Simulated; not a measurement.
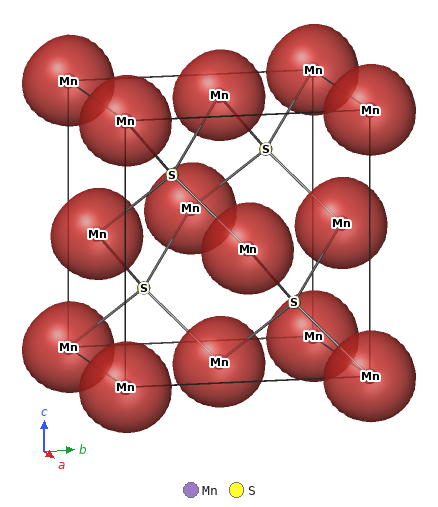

*MnS. Isosurfaces of the magnetisation density (up minus down) at +0.15 (red) and −0.15 e/Å³ (blue), seen slightly off an axis. Sticks mark near contacts.*

Space group F222; changed on purpose from its base cell (strain -0.0750 x Voigt [1, -1, 0, 0, 0, 0], atoms carried along); spin-polarised.

Method: DFT r2SCAN, scalar-relativistic, plane waves, PAW.

Core electrons are frozen (PAW), and the valence fields are smoothed inside the atomic spheres.

> Which atoms carry the moments, and with what signs?

The largest spin moments sit on Mn: +4.3 μB (×4) in one cell of 8 atoms, with smaller moments on other sites: S (up to +0.11 μB): parallel main moments, as the calculation's own cell holds one site of this kind. The cell of the calculation (2 atoms) carries 5.0 μB of net spin moment. Only one sign reaches the isovalue.

The r2SCAN single point behind this (2 atoms in its input) needed 1.9 min on one thread of Arm Neoverse V1, with a peak memory of 0.71 GiB. The host was shared, and the program was a development build.
